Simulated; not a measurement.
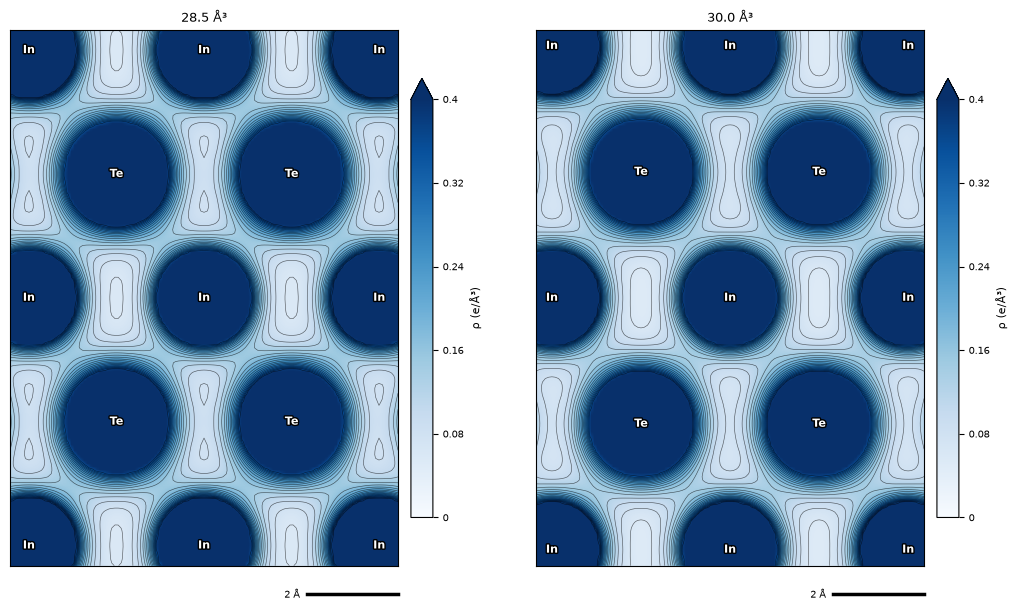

InTe. The valence pseudo-density of cells scaled evenly to different volumes (given per atom above each panel), on the (101̄) plane of each (indices in the axes of the cell below), at one length scale and on one colour scale.

A structure from a database of computed crystals, not necessarily the ambient phase; computed without spin polarisation.

Method: DFT, PBEsol, PAW with the program's default frozen-core files, scalar-relativistic.

The largest cell:

```
In Te
1.0
     3.91444    0.00000    0.00000
     0.00000    3.91444    0.00000
     0.00000    0.00000    3.91444
In Te
1 1
Direct
  0.00000 0.00000 0.00000
  0.50000 0.50000 0.50000
```

| volume (Å³/atom) | In–Te contact in the plane (Å) | ρ at its midpoint (e/Å³) | pressure (GPa) | 
| --- | --- | --- | --- |
| 28.53 | 3.334 | 0.156 | −1.8 | 
| 29.26 | 3.362 | ? | ? | 
| 29.99 | 3.390 | 0.143 | −3.4 | 

What values belong in the row with question marks?

Answer. Over the known rows ln ρ falls by 1.55 per Å of In–Te distance (the line through the two), which gives 0.149 e/Å³ at 3.362 Å; the calculation gives 0.150 e/Å³. For the pressure, a straight line in volume between the neighbouring rows gives −2.6 GPa; the calculation gives −2.7.

Cost: 3 timed runs behind this (inputs of 2 atoms) took 5.7 to 13 s of wall time each, on one thread of Arm Neoverse V2. Launch command: `dft run input.yaml --threads 1 --pin off --max-ram 2048MiB --backend cpu --events-out ev --progress --plain --runs-dir out`. The hosts were shared with other jobs. The program was a development build.
